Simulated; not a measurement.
# LiMnO2: magnetic order and moments, part 2 of 3

Aim, for LiMnO2: compute exchange couplings, then find which magnetic order is lowest.

DFT PBE+U, scalar-relativistic, plane waves, PAW. Earlier steps stand in the parts before.

## Step 4: Relaxation, start: no spin polarisation

input.yaml

```yaml
crystal:
  lattice:
    - [2.7203706519, -1.404937245, 0.0]
    - [2.7203706519, 1.404937245, 0.0]
    - [-2.3676886048, 0.0, 4.8062556516]
  atoms:
    - { symbol: Li, position: [0.5, 0.5, 0.5] }
    - { symbol: Mn, position: [0.0, 0.0, 0.0] }
    - { symbol: O, position: [0.72637246, 0.72637246, 0.23376538] }
    - { symbol: O, position: [0.27362754, 0.27362754, 0.76623462] }
basis:
  ecutwfc: 420
kpoints:
  mp_grid: { grid: [12, 12, 6] }
hamiltonian:
  xc: pbe
  hubbard: { sites: [{ species: Mn, l: d, u_eff: 3.9 }] }
scf:
  occupations: { method: gaussian, width: 0.02 }
output:
  forces: true
  stress: true
  eigenvalues: true
relax:
  adjacent_minimum: "off"
  f_tol: 0.01
  max_steps: 60
  cell: { stress_tol: 0.05 }
```

Command:

```sh
$ dft run input.yaml --threads 1 --pin off --max-ram 2560MiB --backend cpu --events-out ev --progress --plain --runs-dir out
```

What it wrote:

```text
Warning: RAYON_NUM_THREADS=1 ignored (pool sized by the plan → 1); use --threads N
Li: projections on atomic orbitals take those of the free atom 1s2 2s1, of charge +0.00 (hamiltonian.pseudopotentials.projection_atoms); the dataset's partial waves leave at most 8.9e-11 of an orbital's norm unspanned inside its sphere
Mn: projections on atomic orbitals take those of the free atom [Ne] 3s2 3p6 3d5 4s2, of charge +0.00 (hamiltonian.pseudopotentials.projection_atoms); the dataset's partial waves leave at most 9.0e-7 of an orbital's norm unspanned inside its sphere
O: projections on atomic orbitals take those of the free atom [He] 2s2 2p4, of charge +0.00 (hamiltonian.pseudopotentials.projection_atoms); the dataset's partial waves leave at most 1.9e-8 of an orbital's norm unspanned inside its sphere
[... 10 set-up lines as earlier in the session ...]
Crystal: 4 atoms, lattice volume = 36.739 Å³
Basis set: ecut = 420 eV, 715 PW (Γ), exchange–correlation on 48×48×72 points (8 copies of the dense FFT grid, shifted against one another)
Bands: 19, of which v1, the nominal top of the filled ones, is band 15 counted from 1 (14 counted from 0)
[... 2 set-up lines as earlier in the session ...]
k-points: 242 of 864
[... 7 set-up lines as earlier in the session ...]
Initial density: superposition of atomic densities (chi_scale 0.1, normalization cell, long waves of neutral atoms under a Hubbard term (reshape's long-wave potential 0.13 eV rms, cloud 2.05 Å wide))
[... 2 set-up lines as earlier in the session ...]
SCF iter   1: F=—  HF=-5241.069423 eV  |F-HF|=—  |Δ(HF+E_count)|=         —  Δρ=5.04e-1  dr2=9.86e1  ethr=3.10e-3  ⟨swp⟩=3.9  Hψ=18038  notcnv=0
preconditioner: auto → Kerker (q_TF=auto, 2.638 Å⁻¹)  [metal: Δε(μ)=0.003 eV  Ē_g=8.675 eV  σ=0.020 eV  W_gap=0.09  n_scr=16 (ndim 8)  ℏωp=27.4 eV  f_vac=0.000  D(μ)=5.35/eV (n_scr^D=80)]
SCF iter   2: F=—  HF=-5247.265130 eV  |F-HF|=—  |Δ(HF+E_count)|=    6.20e0  Δρ=4.61e-1  dr2=6.28e1  ethr=3.10e-3  ⟨swp⟩=5.0  Hψ=16637  notcnv=0  defer=62
SCF iter   3: F=—  HF=-5236.095830 eV  |F-HF|=—  |Δ(HF+E_count)|=    1.12e1  Δρ=1.72e-1  dr2=8.50e0  ethr=3.10e-3  ⟨swp⟩=4.0  Hψ=13055  notcnv=0  defer=71
SCF iter   4: F=—  HF=-5236.032801 eV  |F-HF|=—  |Δ(HF+E_count)|=   6.30e-2  Δρ=8.80e-2  dr2=2.59e0  ethr=3.10e-3  ⟨swp⟩=4.0  Hψ=12355  notcnv=0  defer=1
SCF iter   5: F=—  HF=-5235.870540 eV  |F-HF|=—  |Δ(HF+E_count)|=   1.62e-1  Δρ=3.07e-2  dr2=1.07e-1  ethr=3.10e-3  ⟨swp⟩=2.0  Hψ=7514  notcnv=0
SCF iter   6: F=—  HF=-5236.017626 eV  |F-HF|=—  |Δ(HF+E_count)|=   1.47e-1  Δρ=3.17e-2  dr2=1.03e-1  ethr=3.57e-4  ⟨swp⟩=2.7  Hψ=10165  notcnv=0
SCF iter   7: F=—  HF=-5236.191641 eV  |F-HF|=—  |Δ(HF+E_count)|=   1.74e-1  Δρ=2.46e-2  dr2=1.31e-1  ethr=3.43e-4  ⟨swp⟩=3.1  Hψ=7696  notcnv=0
SCF iter   8: F=—  HF=-5236.278524 eV  |F-HF|=—  |Δ(HF+E_count)|=   8.69e-2  Δρ=2.54e-2  dr2=2.22e-1  ethr=3.43e-4  ⟨swp⟩=3.2  Hψ=10425  notcnv=0
SCF iter   9: F=—  HF=-5236.259437 eV  |F-HF|=—  |Δ(HF+E_count)|=   1.91e-2  Δρ=1.23e-2  dr2=4.89e-2  ethr=3.43e-4  ⟨swp⟩=2.4  Hψ=6623  notcnv=0
SCF iter  10: F=—  HF=-5236.249989 eV  |F-HF|=—  |Δ(HF+E_count)|=   9.45e-3  Δρ=1.07e-2  dr2=1.34e-2  ethr=1.63e-4  ⟨swp⟩=2.2  Hψ=6799  notcnv=0
SCF iter  11: F=—  HF=-5236.264135 eV  |F-HF|=—  |Δ(HF+E_count)|=   1.41e-2  Δρ=7.06e-3  dr2=4.90e-3  ethr=4.48e-5  ⟨swp⟩=2.8  Hψ=7497  notcnv=0
SCF iter  12: F=—  HF=-5236.261930 eV  |F-HF|=—  |Δ(HF+E_count)|=   2.21e-3  Δρ=6.59e-3  dr2=3.55e-3  ethr=1.63e-5  ⟨swp⟩=2.6  Hψ=9880  notcnv=0
SCF iter  13: F=—  HF=-5236.268530 eV  |F-HF|=—  |Δ(HF+E_count)|=   6.60e-3  Δρ=3.09e-3  dr2=8.51e-4  ethr=1.18e-5  ⟨swp⟩=2.0  Hψ=6505  notcnv=0
SCF iter  14: F=—  HF=-5236.270086 eV  |F-HF|=—  |Δ(HF+E_count)|=   1.56e-3  Δρ=1.60e-3  dr2=4.75e-4  ethr=2.84e-6  ⟨swp⟩=2.1  Hψ=9016  notcnv=0
SCF iter  15: F=—  HF=-5236.271320 eV  |F-HF|=—  |Δ(HF+E_count)|=   1.23e-3  Δρ=5.34e-4  dr2=2.68e-5  ethr=1.58e-6  ⟨swp⟩=2.1  Hψ=9435  notcnv=0
SCF iter  16: F=—  HF=-5236.271474 eV  |F-HF|=—  |Δ(HF+E_count)|=   1.55e-4  Δρ=2.49e-4  dr2=9.10e-6  ethr=8.92e-8  ⟨swp⟩=2.0  Hψ=8352  notcnv=0
SCF iter  17: F=—  HF=-5236.271504 eV  |F-HF|=—  |Δ(HF+E_count)|=   3.00e-5  Δρ=1.02e-4  dr2=3.90e-6  ethr=3.03e-8  ⟨swp⟩=2.0  Hψ=8244  notcnv=0
SCF iter  18: F=—  HF=-5236.271505 eV  |F-HF|=—  |Δ(HF+E_count)|=   1.97e-7  Δρ=3.17e-5  dr2=3.62e-7  ethr=1.30e-8  ⟨swp⟩=1.0  Hψ=4610  notcnv=0
SCF iter  19: F=-5236.271505 eV  HF=-5236.271505 eV  |F-HF|=2.12e-8  |Δ(HF+E_count)|=   2.09e-7  Δρ=9.58e-6  dr2=2.90e-8  ethr=3.33e-10  ⟨swp⟩=3.2  Hψ=20643  notcnv=0
the search or the solves at the SCF's close seem to have found levels that the self-consistency loop had missed (the run counts 1). By its estimate they hold under 1e-12 electrons; where the run keeps them, the occupations were computed again with them
SCF 1 converged in 19 iterations: F = -5236.271505 eV  dr2 = 2.90e-8
relax step   1: F+E_penalty+E_count = -5236.27150488 eV  Δ(F+E_penalty+E_count) = +0.000e0 eV  max|allowed force component| = 1.157e0 eV/Å  Δτ_max = 0.0000 Å  P = -4.585 GPa  Ω = 36.739 Å³  (19 SCF iters, dr2 threshold 1.00e-7 eV, accepted)
Crystal: 4 atoms, lattice volume = 35.533 Å³
Basis set: ecut = 420 eV, 699 PW (Γ), exchange–correlation on 48×48×72 points (8 copies of the dense FFT grid, shifted against one another)
Initial density: handed on by an earlier stage of this run
Initial wavefunctions: those handed on with the density
iter 1 solved again at ethr=7.22e-5 eV; its pass at ethr=3.10e-3 eV (dr2=2.17e-2 eV) is discarded
SCF iter   1: F=—  HF=-5236.559569 eV  |F-HF|=—  |Δ(HF+E_count)|=         —  Δρ=1.39e-2  dr2=2.22e-2  ethr=7.22e-5  ⟨swp⟩=2.0  Hψ=28406  notcnv=0
preconditioner: auto → none  [insulator: Δε(μ)=1.345 eV  Ē_g=10.181 eV  σ=0.020 eV  W_gap=1.00  n_scr=12 (ndim 8)  ℏωp=27.9 eV  f_vac=0.000  D(μ)=0.00/eV (n_scr^D=0)  ε∞_Penn≈8.5]
SCF iter   2: F=—  HF=-5236.569667 eV  |F-HF|=—  |Δ(HF+E_count)|=   1.01e-2  Δρ=8.16e-3  dr2=6.73e-3  ethr=7.22e-5  ⟨swp⟩=3.5  Hψ=8334  notcnv=0
SCF iter   3: F=—  HF=-5236.587497 eV  |F-HF|=—  |Δ(HF+E_count)|=   1.78e-2  Δρ=1.25e-2  dr2=5.29e-2  ethr=2.24e-5  ⟨swp⟩=3.4  Hψ=10174  notcnv=0  recentre
SCF iter   4: F=—  HF=-5236.581921 eV  |F-HF|=—  |Δ(HF+E_count)|=   5.58e-3  Δρ=4.75e-3  dr2=4.49e-3  ethr=2.24e-5  ⟨swp⟩=3.0  Hψ=11451  notcnv=0
SCF iter   5: F=—  HF=-5236.585914 eV  |F-HF|=—  |Δ(HF+E_count)|=   3.99e-3  Δρ=1.71e-3  dr2=3.93e-4  ethr=1.50e-5  ⟨swp⟩=2.4  Hψ=7962  notcnv=0
SCF iter   6: F=—  HF=-5236.586183 eV  |F-HF|=—  |Δ(HF+E_count)|=   2.69e-4  Δρ=8.87e-4  dr2=5.54e-5  ethr=1.31e-6  ⟨swp⟩=2.0  Hψ=7696  notcnv=0
SCF iter   7: F=—  HF=-5236.586326 eV  |F-HF|=—  |Δ(HF+E_count)|=   1.44e-4  Δρ=5.17e-4  dr2=3.73e-5  ethr=1.85e-7  ⟨swp⟩=2.0  Hψ=8719  notcnv=0
SCF iter   8: F=—  HF=-5236.586384 eV  |F-HF|=—  |Δ(HF+E_count)|=   5.80e-5  Δρ=3.75e-4  dr2=1.20e-5  ethr=1.24e-7  ⟨swp⟩=2.0  Hψ=8022  notcnv=0
SCF iter   9: F=—  HF=-5236.586471 eV  |F-HF|=—  |Δ(HF+E_count)|=   8.72e-5  Δρ=1.39e-4  dr2=3.01e-6  ethr=3.99e-8  ⟨swp⟩=2.0  Hψ=8228  notcnv=0
SCF iter  10: F=—  HF=-5236.586477 eV  |F-HF|=—  |Δ(HF+E_count)|=   5.17e-6  Δρ=6.33e-5  dr2=6.56e-7  ethr=1.00e-8  ⟨swp⟩=2.0  Hψ=8236  notcnv=0
SCF iter  11: F=-5236.586477 eV  HF=-5236.586477 eV  |F-HF|=1.94e-9  |Δ(HF+E_count)|=   7.91e-9  Δρ=1.11e-5  dr2=2.32e-8  ethr=1.33e-9  ⟨swp⟩=7.0  Hψ=24595  notcnv=0
SCF 2 converged in 11 iterations: F = -5236.586477 eV  dr2 = 2.32e-8
relax step   2: F+E_penalty+E_count = -5236.58647660 eV  Δ(F+E_penalty+E_count) = -3.150e-1 eV  max|allowed force component| = 7.777e-1 eV/Å  Δτ_max = 0.0788 Å  P = -2.503 GPa  Ω = 35.533 Å³  energy of the carried Pulay correction = +5.177e-3 eV  (11 SCF iters, dr2 threshold 4.00e-7 eV, accepted)
Crystal: 4 atoms, lattice volume = 34.430 Å³
Basis set: ecut = 420 eV, 671 PW (Γ), exchange–correlation on 48×48×72 points (8 copies of the dense FFT grid, shifted against one another)
iter 1 solved again at ethr=1.66e-4 eV; its pass at ethr=3.10e-3 eV (dr2=4.97e-2 eV) is discarded
SCF iter   1: F=—  HF=-5236.669710 eV  |F-HF|=—  |Δ(HF+E_count)|=         —  Δρ=1.95e-2  dr2=5.04e-2  ethr=1.66e-4  ⟨swp⟩=1.9  Hψ=31136  notcnv=0
preconditioner: auto → none  [insulator: Δε(μ)=1.166 eV  Ē_g=10.410 eV  σ=0.020 eV  W_gap=1.00  n_scr=12 (ndim 8)  ℏωp=28.3 eV  f_vac=0.000  D(μ)=0.00/eV (n_scr^D=0)  ε∞_Penn≈8.4]
SCF iter   2: F=—  HF=-5236.675952 eV  |F-HF|=—  |Δ(HF+E_count)|=   6.24e-3  Δρ=1.14e-2  dr2=1.64e-2  ethr=1.66e-4  ⟨swp⟩=4.0  Hψ=9769  notcnv=0
SCF iter   3: F=—  HF=-5236.696109 eV  |F-HF|=—  |Δ(HF+E_count)|=   2.02e-2  Δρ=1.51e-2  dr2=6.05e-2  ethr=5.45e-5  ⟨swp⟩=3.5  Hψ=10082  notcnv=0  recentre
SCF iter   4: F=—  HF=-5236.693060 eV  |F-HF|=—  |Δ(HF+E_count)|=   3.05e-3  Δρ=7.53e-3  dr2=8.32e-3  ethr=5.45e-5  ⟨swp⟩=3.8  Hψ=11754  notcnv=0
SCF iter   5: F=—  HF=-5236.700500 eV  |F-HF|=—  |Δ(HF+E_count)|=   7.44e-3  Δρ=4.10e-3  dr2=1.06e-3  ethr=2.77e-5  ⟨swp⟩=4.0  Hψ=9851  notcnv=0
SCF iter   6: F=—  HF=-5236.708886 eV  |F-HF|=—  |Δ(HF+E_count)|=   8.39e-3  Δρ=2.13e-3  dr2=2.88e-4  ethr=3.54e-6  ⟨swp⟩=3.0  Hψ=10049  notcnv=0
SCF iter   7: F=—  HF=-5236.711423 eV  |F-HF|=—  |Δ(HF+E_count)|=   2.54e-3  Δρ=1.92e-3  dr2=2.78e-4  ethr=9.59e-7  ⟨swp⟩=2.0  Hψ=9086  notcnv=0
SCF iter   8: F=—  HF=-5236.713906 eV  |F-HF|=—  |Δ(HF+E_count)|=   2.48e-3  Δρ=9.16e-4  dr2=6.86e-5  ethr=9.26e-7  ⟨swp⟩=3.0  Hψ=12379  notcnv=0
SCF iter   9: F=—  HF=-5236.714615 eV  |F-HF|=—  |Δ(HF+E_count)|=   7.09e-4  Δρ=4.79e-4  dr2=3.24e-5  ethr=2.29e-7  ⟨swp⟩=3.0  Hψ=12773  notcnv=0
SCF iter  10: F=—  HF=-5236.714623 eV  |F-HF|=—  |Δ(HF+E_count)|=   7.24e-6  Δρ=1.34e-4  dr2=1.59e-6  ethr=1.08e-7  ⟨swp⟩=2.0  Hψ=7878  notcnv=0
SCF iter  11: F=—  HF=-5236.714626 eV  |F-HF|=—  |Δ(HF+E_count)|=   3.36e-6  Δρ=9.33e-5  dr2=2.17e-6  ethr=5.28e-9  ⟨swp⟩=2.0  Hψ=8228  notcnv=0
SCF iter  12: F=—  HF=-5236.714626 eV  |F-HF|=—  |Δ(HF+E_count)|=   2.45e-7  Δρ=5.68e-5  dr2=7.20e-7  ethr=5.28e-9  ⟨swp⟩=2.0  Hψ=8228  notcnv=0
SCF iter  13: F=-5236.714626 eV  HF=-5236.714626 eV  |F-HF|=3.14e-8  |Δ(HF+E_count)|=   5.85e-8  Δρ=1.85e-5  dr2=5.77e-8  ethr=1.33e-9  ⟨swp⟩=6.0  Hψ=23702  notcnv=0
SCF 3 converged in 13 iterations: F = -5236.714626 eV  dr2 = 5.77e-8
relax step   3: F+E_penalty+E_count = -5236.71462609 eV  Δ(F+E_penalty+E_count) = -1.281e-1 eV  max|allowed force component| = 3.852e-1 eV/Å  Δτ_max = 0.0978 Å  P = +1.946 GPa  Ω = 34.430 Å³  energy of the carried Pulay correction = +1.006e-2 eV  (13 SCF iters, dr2 threshold 4.00e-7 eV, accepted)
[... from here on, the SCF cycles and remarks between the steps are left out ...]
relax step   4: F+E_penalty+E_count = -5236.73613343 eV  Δ(F+E_penalty+E_count) = -2.151e-2 eV  max|allowed force component| = 1.735e-1 eV/Å  Δτ_max = 0.0203 Å  P = +1.563 GPa  Ω = 34.368 Å³  energy of the carried Pulay correction = +1.034e-2 eV  (9 SCF iters, dr2 threshold 4.00e-7 eV, accepted)
relax step   5: F+E_penalty+E_count = -5236.74513833 eV  Δ(F+E_penalty+E_count) = -9.005e-3 eV  max|allowed force component| = 3.347e-2 eV/Å  Δτ_max = 0.0278 Å  P = -0.098 GPa  Ω = 34.484 Å³  energy of the carried Pulay correction = +9.823e-3 eV  (10 SCF iters, dr2 threshold 4.00e-7 eV, accepted)
relax step   6: F+E_penalty+E_count = -5236.74581507 eV  Δ(F+E_penalty+E_count) = -6.767e-4 eV  max|allowed force component| = 1.315e-2 eV/Å  Δτ_max = 0.0078 Å  P = -0.067 GPa  Ω = 34.514 Å³  energy of the carried Pulay correction = +9.685e-3 eV  (9 SCF iters, dr2 threshold 4.00e-7 eV, accepted)
relax step   7: F+E_penalty+E_count = -5236.74604046 eV  Δ(F+E_penalty+E_count) = -2.254e-4 eV  max|allowed force component| = 3.272e-4 eV/Å  Δτ_max = 0.0022 Å  P = +0.011 GPa  Ω = 34.474 Å³  energy of the carried Pulay correction = +9.867e-3 eV  (5 SCF iters, dr2 threshold 5.36e-8 eV, accepted)
relax step   8: F+E_penalty+E_count = -5236.74472203 eV  Δ(F+E_penalty+E_count) = +1.318e-3 eV  max|allowed force component| = 9.076e-4 eV/Å  Δτ_max = 0.0000 Å  P = -0.101 GPa  Ω = 34.474 Å³  stress off target by 5.08e-1 GPa  SCF on the basis re-selected at this cell (its energy is not comparable with the rows above)  (10 SCF iters)
relax step   9: F+E_penalty+E_count = -5236.74522131 eV  Δ(F+E_penalty+E_count) = -4.993e-4 eV  max|allowed force component| = 7.502e-4 eV/Å  Δτ_max = 0.0062 Å  P = +0.028 GPa  Ω = 34.442 Å³  energy of the carried Pulay correction = +1.371e-4 eV  (9 SCF iters, dr2 threshold 4.00e-7 eV, accepted)
relax step  10: F+E_penalty+E_count = -5236.74515336 eV  Δ(F+E_penalty+E_count) = +6.794e-5 eV  max|allowed force component| = 7.403e-4 eV/Å  Δτ_max = 0.0000 Å  P = +0.018 GPa  Ω = 34.442 Å³  stress off target by 6.37e-2 GPa  SCF on the basis re-selected at this cell (its energy is not comparable with the rows above)  (7 SCF iters)
relax step  11: F+E_penalty+E_count = -5236.74514896 eV  Δ(F+E_penalty+E_count) = +4.401e-6 eV  max|allowed force component| = 2.622e-4 eV/Å  Δτ_max = 0.0013 Å  P = -0.000 GPa  Ω = 34.446 Å³  energy of the carried Pulay correction = -1.740e-5 eV  (8 SCF iters, dr2 threshold 1.01e-8 eV, accepted)
iter 1 solved again at ethr=2.14e-8 eV; its pass at ethr=3.10e-3 eV (dr2=6.42e-6 eV) is discarded
SCF iter   1: F=—  HF=-5236.745155 eV  |F-HF|=—  |Δ(HF+E_count)|=         —  Δρ=1.25e-5  dr2=8.61e-9  ethr=2.14e-8  ⟨swp⟩=3.0  Hψ=31866  notcnv=0
preconditioner: auto → none  [insulator: Δε(μ)=1.445 eV  Ē_g=10.352 eV  σ=0.020 eV  W_gap=1.00  n_scr=16 (ndim 8)  ℏωp=28.3 eV  f_vac=0.000  D(μ)=0.00/eV (n_scr^D=0)  ε∞_Penn≈8.5]
SCF iter   2: F=—  HF=-5236.745153 eV  |F-HF|=—  |Δ(HF+E_count)|=   1.54e-6  Δρ=5.95e-6  dr2=1.79e-9  ethr=2.87e-11  ⟨swp⟩=2.4  Hψ=7517  notcnv=0
SCF iter   3: F=—  HF=-5236.745153 eV  |F-HF|=—  |Δ(HF+E_count)|=   4.79e-9  Δρ=1.40e-6  dr2=5.32e-10  ethr=5.96e-12  ⟨swp⟩=2.0  Hψ=6842  notcnv=0
SCF iter   4: F=—  HF=-5236.745153 eV  |F-HF|=—  |Δ(HF+E_count)|=  9.91e-11  Δρ=1.56e-6  dr2=7.36e-10  ethr=1.77e-12  ⟨swp⟩=2.4  Hψ=7242  notcnv=0
SCF iter   5: F=—  HF=-5236.745153 eV  |F-HF|=—  |Δ(HF+E_count)|=  1.73e-11  Δρ=5.04e-7  dr2=2.05e-11  ethr=1.00e-12  ⟨swp⟩=3.0  Hψ=18120  notcnv=0
SCF iter   6: F=-5236.745153 eV  HF=-5236.745153 eV  |F-HF|=1.18e-11  |Δ(HF+E_count)|=  7.37e-11  Δρ=4.54e-7  dr2=2.16e-11  ethr=1.00e-12  ⟨swp⟩=4.0  Hψ=16422  notcnv=0
SCF 12 converged in 6 iterations: F = -5236.745153 eV  dr2 = 2.16e-11
relax step  12: F+E_penalty+E_count = -5236.74515306 eV  Δ(F+E_penalty+E_count) = -4.101e-6 eV  max|allowed force component| = 2.298e-4 eV/Å  Δτ_max = 0.0000 Å  P = -0.000 GPa  Ω = 34.446 Å³  stress off target by 1.23e-2 GPa  SCF on the basis re-selected at this cell (its energy is not comparable with the rows above)  (6 SCF iters)
basis re-selected at this cell: Δ(F+E_penalty+E_count) = -4.101e-6 eV, ΔP = -0.000 GPa vs the last step (what re-selecting the basis moved, of the pressure what is left beyond the Pulay correction that the steps carried, after the strain that the cell walked since its last selection, with what the two solves' SCF thresholds leave and, on support functions, any second-order correction that the steps lacked; it is no measure of the basis error at this ecutwfc). This SCF's stress stands 1.23e-2 GPa from its target on what of the cell is left free (relax.cell.stress_tol is 5.00e-2 GPa) and its largest allowed force component is 2.30e-4 eV/Å (relax.f_tol is 1.00e-2 eV/Å): within both
SCF converged after 6 iterations
Free energy (F): -5236.745153 eV
Harris-Foulkes:  -5236.745153 eV  (|F-HF|=1.18e-11)
Internal energy: -5236.745153 eV  (E = F + TS)
E sigma→0 (E₀):  -5236.745153 eV
Fermi energy:    10.499000 eV
--- Per-component energies (eV) ---
  E_band       = -357.119760
  E_kinetic    = 676.591814
  E_local      = -3168.070345  (includes V_loc(G=0)·N_el)
  E_nonlocal   = 303.508059
  E_hartree    = 1281.137269
  E_xc         = -272.751325
  E_vxc        = -348.740163  (∫ρ·V_xc dr)
  E_hubbard    = 2.156097  (on-site DFT+U / exact-exchange correction)
  E_vhub       = -6.084364  (the Hubbard potential's part of the band-sum identity)
  E_paw        = -1634.114742  (= ΣΔE_a)
  E_vpaw       = -376.604398  (= ΣTr[D̂ρ^β])
  E_aug_tail   = 0.004900  (compensation charges beyond the density's cutoff)
  E_ewald      = -2425.206880
  E_smearing   = -0.000000  (= −TS)
  E_closure    = 0.000000  (closes the sum)
  Σ components = -5236.745153   (vs F -5236.745153, Δ=0.00e0)
--- Forces (eV/Å), atoms counted from 1 ---
  atom   1  Li    -0.00000000     0.00000000    -0.00000000
  atom   2  Mn    -0.00000000     0.00000000     0.00000000
  atom   3  O     -0.00022981     0.00000000    -0.00015053
  atom   4  O      0.00022981     0.00000000     0.00015053
  max |Σ_I F_I| component: 2.71e-20 eV/Å
--- Stress (GPa, compression-positive) ---
       -0.009396       0.000000       0.005738
        0.000000       0.009171       0.000000
        0.005734       0.000000      -0.001084
  P = ⅓ Tr σ = -0.0004 GPa (-0.004 kbar)
--- Band table (eV; the first three rows and the last of 242) ---
  k-point 0: bands = ["-69.1124", "-38.5454", "-37.4515", "-37.4488", "-34.2590", "-9.0915", "-7.6188", "4.0110", "6.0015", "6.0027", "8.0947", "8.0948", "8.3266", "8.4806", "8.4810", "11.5655", "13.6844", "13.6847", "15.7537"]
  k-point 1: bands = ["-69.1125", "-38.5455", "-37.4515", "-37.4488", "-34.2589", "-9.0570", "-7.6717", "4.2087", "6.0098", "6.0110", "7.9910", "8.0961", "8.0962", "8.4622", "8.4628", "11.5871", "13.6873", "13.6877", "16.0171"]
  k-point 2: bands = ["-69.1126", "-38.5457", "-37.4515", "-37.4488", "-34.2589", "-8.9796", "-7.7854", "4.7135", "6.0270", "6.0281", "7.2465", "8.1018", "8.1020", "8.4225", "8.4234", "11.6072", "13.6935", "13.6942", "16.6218"]
  k-point 241: bands = ["-69.0966", "-38.5208", "-37.5977", "-37.4856", "-34.2314", "-7.7616", "-7.5384", "3.3088", "5.2507", "5.6466", "5.6898", "7.0592", "7.4206", "9.0094", "9.5633", "11.4650", "13.3915", "13.3978", "19.6356"]
Occupation matrices written to <dir>
--- Relaxed structure (9 steps of the walk, 9 accepted, 3 SCFs on fresh bases) ---
  F+E_penalty+E_count = -5236.74515306 eV   max|allowed force component| = 2.298e-4 eV/Å   (the final SCF, on the basis selected at the relaxed cell)
  cell:  # Å, volume = 34.4463 Å³
    - [2.4965098925726297, -1.443119725999869, 0.1380296391490785]
    - [2.4965098925726297, 1.443119725999869, 0.1380296391490785]
    - [-1.9289843049516247, 0.0, 4.6738897906908585]
  atoms:
    - { symbol: Li, position: [0.4999999999999999, 0.4999999999999999, 0.49999999999999994] }
    - { symbol: Mn, position: [-1.3526654703413599e-18, -1.3526654703413599e-18, -1.7764540064532407e-19] }
    - { symbol: O, position: [0.7417322926926242, 0.7417322926926242, 0.22503222726293126] }
    - { symbol: O, position: [0.25826770730737547, 0.25826770730737547, 0.7749677727370688] }
```

Run time: 1.7 min. Hardware: 1 thread of AMD EPYC 9R45 (Zen 5), shared host; peak memory 0.58 GiB.

Step by step:

```csv
step,energy from step 1 (eV/cell),largest force component (eV/Å),pressure (GPa),volume (Å³)
1,0.0000,1.1570,-4.58,36.74
2,-0.3150,0.7777,-2.50,35.53
3,-0.4431,0.3852,1.95,34.43
4,-0.4646,0.1735,1.56,34.37
5,-0.4736,0.0335,-0.10,34.48
6,-0.4743,0.0132,-0.07,34.51
7,-0.4745,0.0003,0.01,34.47
8,-0.4732,0.0009,-0.10,34.47
9,-0.4737,0.0008,0.03,34.44
10,-0.4736,0.0007,0.02,34.44
11,-0.4736,0.0003,0.00,34.45
12,-0.4736,0.0002,0.00,34.45
```

Step 1 is the start. Steps 8, 10, 12 each repeat the geometry before them on a plane-wave basis chosen anew, so the energy can jump there without any move.

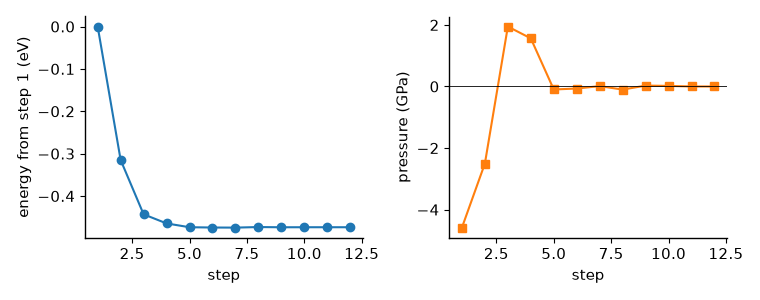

Energy and pressure along the relaxation.

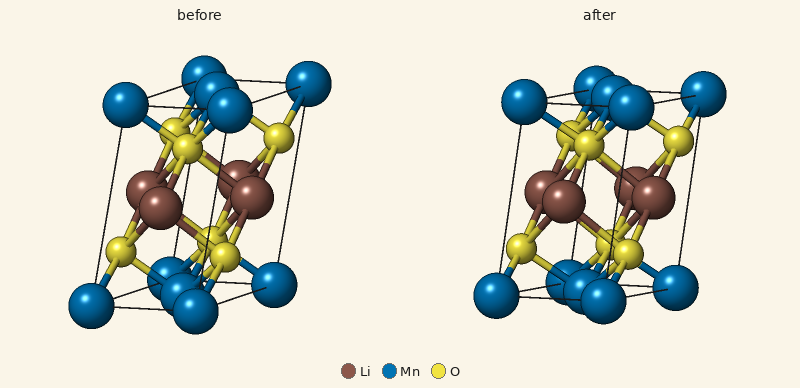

Before and after, at one scale.

Lengths and angles in the start's conventional setting:

|  | before | after | change |
| --- | --- | --- | --- |
| a (Å) | 5.441 | 5.001 | -8.1 % |
| b (Å) | 2.810 | 2.886 | +2.7 % |
| c (Å) | 5.358 | 5.056 | -5.6 % |
| β (°) | 116.23 | 109.26 | -6.0 % |
| volume (Å³/atom) | 9.18 | 8.61 | -6.2 % |
| shortest distance (Å) | 1.923 | 1.983 | +3.1 % |
| space group (0.01 Å) | C2/m | R-3m | changed |

The run keeps the 4 symmetry operations of the start, so it could not have lowered the symmetry.

This run gives -1309.1863 eV/atom at zero smearing, volume 8.61 Å³/atom and a gap of 1.44 eV on the mesh.

(Part 2 of 3 ends here.)
